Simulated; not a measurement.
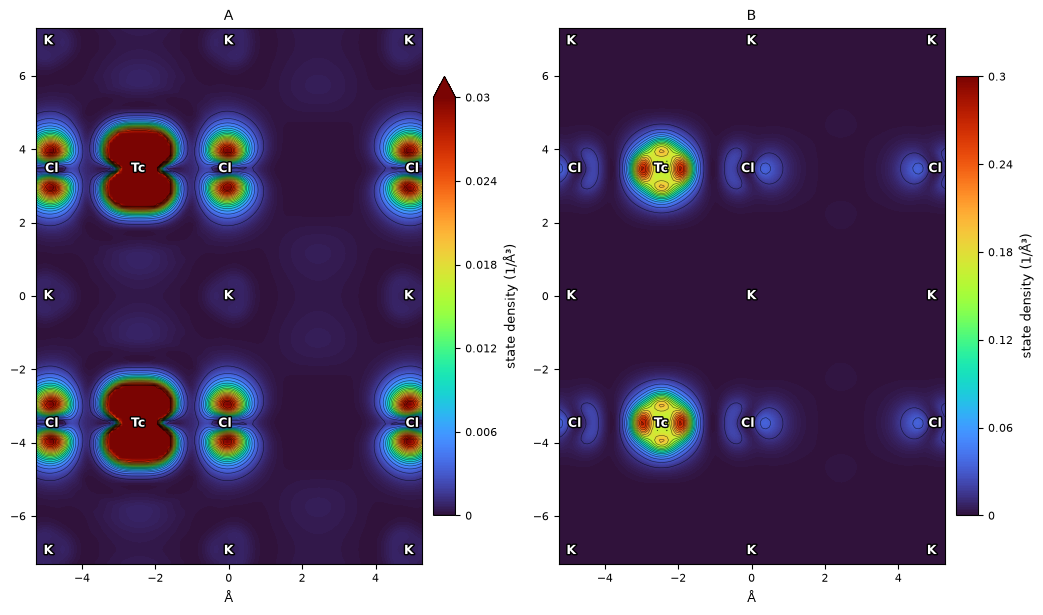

K2TcCl6: densities of the states in two energy windows, on the (110) plane of the conventional cell.

Space group Fm-3m; spin-polarised. Net moment 3.0 μB in the 9-atom cell of the calculation; other magnetic orders weren't tried. The cell comes from a database of computed structures, not from a measurement.

Computed with DFT r2SCAN, scalar-relativistic, plane waves, PAW.

Core electrons are frozen (PAW), so the fields are smoothed inside the atomic spheres.

```
CELL_PARAMETERS angstrom
9.82550 0.00000 0.00000
0.00000 9.82550 0.00000
0.00000 0.00000 9.82550
ATOMIC_POSITIONS crystal
K 0.75000 0.25000 0.25000
K 0.25000 0.75000 0.25000
K 0.25000 0.25000 0.75000
K 0.75000 0.75000 0.75000
K 0.25000 0.25000 0.25000
K 0.75000 0.75000 0.25000
K 0.75000 0.25000 0.75000
K 0.25000 0.75000 0.75000
Tc 0.00000 0.00000 0.00000
Tc 0.50000 0.50000 0.00000
Tc 0.50000 0.00000 0.50000
Tc 0.00000 0.50000 0.50000
Cl 0.50000 0.25981 0.00000
Cl 0.00000 0.75981 0.00000
Cl 0.00000 0.25981 0.50000
Cl 0.50000 0.75981 0.50000
Cl 0.00000 0.00000 0.24019
Cl 0.50000 0.50000 0.24019
Cl 0.50000 0.00000 0.74019
Cl 0.00000 0.50000 0.74019
Cl 0.50000 0.00000 0.25981
Cl 0.00000 0.50000 0.25981
Cl 0.00000 0.00000 0.75981
Cl 0.50000 0.50000 0.75981
Cl 0.00000 0.24019 0.00000
Cl 0.50000 0.74019 0.00000
Cl 0.50000 0.24019 0.50000
Cl 0.00000 0.74019 0.50000
Cl 0.75981 0.00000 0.00000
Cl 0.25981 0.50000 0.00000
Cl 0.25981 0.00000 0.50000
Cl 0.75981 0.50000 0.50000
Cl 0.24019 0.00000 0.00000
Cl 0.74019 0.50000 0.00000
Cl 0.74019 0.00000 0.50000
Cl 0.24019 0.50000 0.50000
```

### The windows, about the valence-band maximum, are −0.6 to 0.0 eV and +1.9 to +4.3 eV. Which panel shows which?

Panel A: −0.6 to 0.0 eV, the top of the valence band, mainly Cl 3p (55 %) and Tc 4d (45 %).
Panel B: +1.9 to +4.3 eV, a separate group of bands, mainly Tc 4d (65 %) and Cl 3p (35 %).
The characters are Löwdin shares on a minimal set of atomic orbitals.

Run time: 62 s on 2 threads of Arm Neoverse N1, with other jobs on the host, peak memory 1.8 GiB.
